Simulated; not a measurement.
Take the following structure.

```
Ga N
1.0
     3.24521    0.00000    0.00000
    -1.62261    2.81043    0.00000
     0.00000    0.00000    5.28643
Ga N
2 2
Direct
  0.33333 0.66667 0.99915
  0.66667 0.33333 0.49915
  0.33333 0.66667 0.37585
  0.66667 0.33333 0.87585
```

What crystal do these data define?

The structure is one of GaN. Space group P6_3mc (No. 186), lattice primitive hexagonal. Structure type: wurtzite. In the cell are 2 Ga, 2 N, which makes 2 formula units. The polyhedra are GaN4 tetrahedra; they share corners. Ga is linked to four N in a tetrahedral arrangement at 1.98 to 1.99 Å. N bonds to four Ga in a tetrahedral arrangement at 1.98 to 1.99 Å. The bonds build a three-dimensional framework.

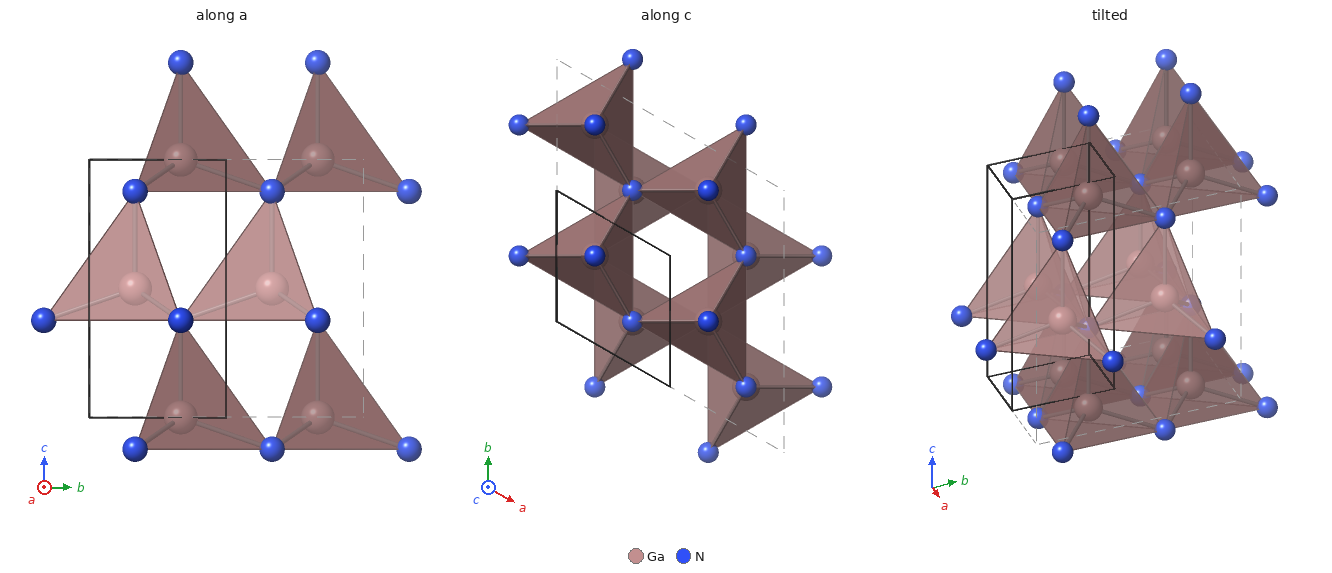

Polyhedral representation of a periodic structure, projected along the a axis, along the c axis and slightly off an axis. One conventional unit cell is drawn solid; the view covers 2×2×1 cells. A few atoms beyond the faces are included.

Provenance: a structure based on an entry of the Crystallography Open Database. It was relaxed at fixed volume with the program, DFT PBEsol, scalar-relativistic, plane waves, PAW.

At this level of theory the cell isn't at rest (stretched, at -10 GPa), so its distances can differ from those at equilibrium, the more so the softer the solid.

Run time: the PBEsol fixed-volume relaxation behind this (4 atoms in its input) needed 36 s of wall time on one thread of Arm Neoverse N1, with a peak memory of 0.38 GiB. Command: `dft run input.yaml --threads 1 --pin off --max-ram 2560MiB --backend cpu --events-out ev --progress --plain --runs-dir out`. The host was shared, so the time is rough. The program was a development build.
